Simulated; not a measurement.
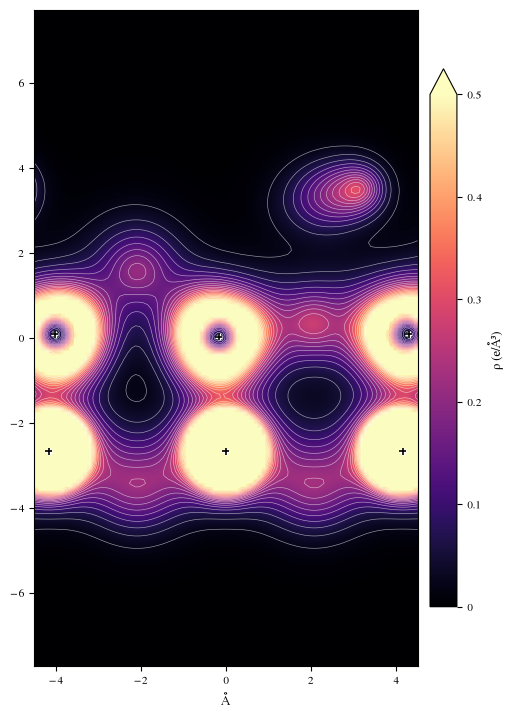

The valence pseudo-density on a plane through atoms (crosses mark nuclei in the plane).

Theory: DFT PBE+D3(BJ), scalar-relativistic, plane waves, PAW.

Candidates:
A. In8P8HCN (slab), a = 8.33 Å, b = 8.33 Å, c = 23.60 Å, α = 90.00°, β = 90.00°, γ = 120.00°. 
B. GeS, a = 5.64 Å, b = 3.83 Å, c = 11.46 Å, α = 90.00°, β = 90.00°, γ = 70.15°. Space group Cmcm; a structure from a database of computed crystals, not necessarily the ambient phase.
C. InP (slab), a = 8.33 Å, b = 8.33 Å, c = 22.25 Å, α = 90.00°, β = 90.00°, γ = 120.00°. 

**Which system is this?**

Candidate A: In8P8HCN on the (100) plane of the calculation cell, a cut from vacuum to vacuum, which holds In and P.

Run times: 3 timed runs behind this (inputs of 12 to 19 atoms) took 12 s to 5.8 min of wall time each, on 2 to 4 threads of Arm Neoverse V1 or Arm Neoverse V2. The hosts were shared, and the program was a development build.
